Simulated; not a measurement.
Al2O3

```cif
data_structure
_symmetry_space_group_name_H-M 'P 1'
_symmetry_Int_Tables_number 1
_cell_length_a 11.5654
_cell_length_b 2.9882
_cell_length_c 5.1757
_cell_angle_alpha 90.000
_cell_angle_beta 98.579
_cell_angle_gamma 90.000
_cell_volume 176.87
loop_
_atom_site_label
_atom_site_type_symbol
_atom_site_fract_x
_atom_site_fract_y
_atom_site_fract_z
_atom_site_occupancy
Al1 Al 0.03947 0.75753 0.59649 1
Al2 Al 0.53947 0.25753 0.59649 1
Al3 Al 0.03947 0.24247 0.09649 1
Al4 Al 0.53947 0.74247 0.09649 1
Al5 Al 0.29001 0.19249 0.84667 1
Al6 Al 0.79001 0.69249 0.84667 1
Al7 Al 0.29001 0.80751 0.34667 1
Al8 Al 0.79001 0.30751 0.34667 1
O1 O 0.29221 0.30856 0.51407 1
O2 O 0.79221 0.80856 0.51407 1
O3 O 0.29221 0.69144 0.01407 1
O4 O 0.79221 0.19144 0.01407 1
O5 O 0.12316 0.20567 0.79105 1
O6 O 0.62316 0.70567 0.79105 1
O7 O 0.12316 0.79433 0.29105 1
O8 O 0.62316 0.29433 0.29105 1
O9 O 0.45965 0.20374 0.90322 1
O10 O 0.95965 0.70374 0.90322 1
O11 O 0.45965 0.79626 0.40322 1
O12 O 0.95965 0.29626 0.40322 1
```

Space group Cc; a cell that goes back to a database of computed crystals (as listed there, or changed since), not necessarily the ambient phase; not relaxed (largest force 0.9 eV/Å).

These are results of DFT LDA, scalar-relativistic, plane waves, PAW, not measurements.

Question: Predict the valence pseudo-density and electron localisation function between the atoms.

Answer: Al–O (1.91 Å): ρ at the midpoint is about 0.59 e/Å³; the ELF peaks at about 0.85 in the valence shell of O, 0.7 Å from its nucleus, and is about 0.80 at the midpoint.
Al–O (1.96 Å): the density is about 0.54 e/Å³ at the midpoint; the ELF peaks at about 0.85 in the valence shell of O, 0.7 Å from its nucleus, and is about 0.80 at the midpoint.

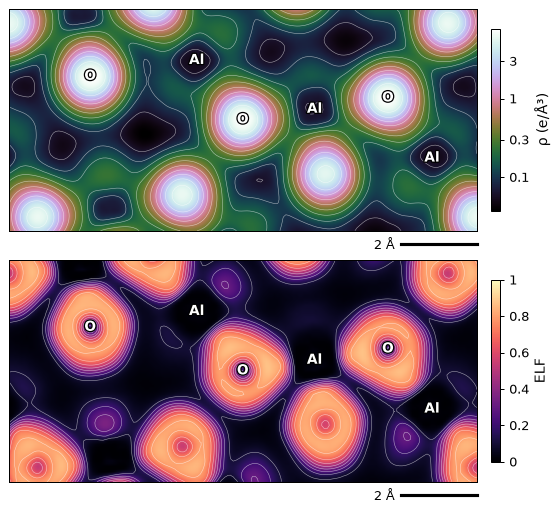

Computed valence pseudo-density and electron localisation function on the (010) plane of the conventional cell, in this order. Atoms just off the plane (Al, 0.3 Å away and O, 0.3 Å away) can leave unmarked features too.

In a PAW calculation such maps are meaningful between the atoms, not at the nuclei.

Timing: the LDA single point behind this (10 atoms in its input) took 8.7 s of wall time on 2 threads of virtual AMD Turin (Zen 5), with a peak memory of 0.54 GiB. The command was `dft run input.yaml --threads 2 --pin off --max-ram 5120MiB --backend cpu --events-out ev --progress --plain --runs-dir out`. The host was shared, so the time is rough. The program was a development build.
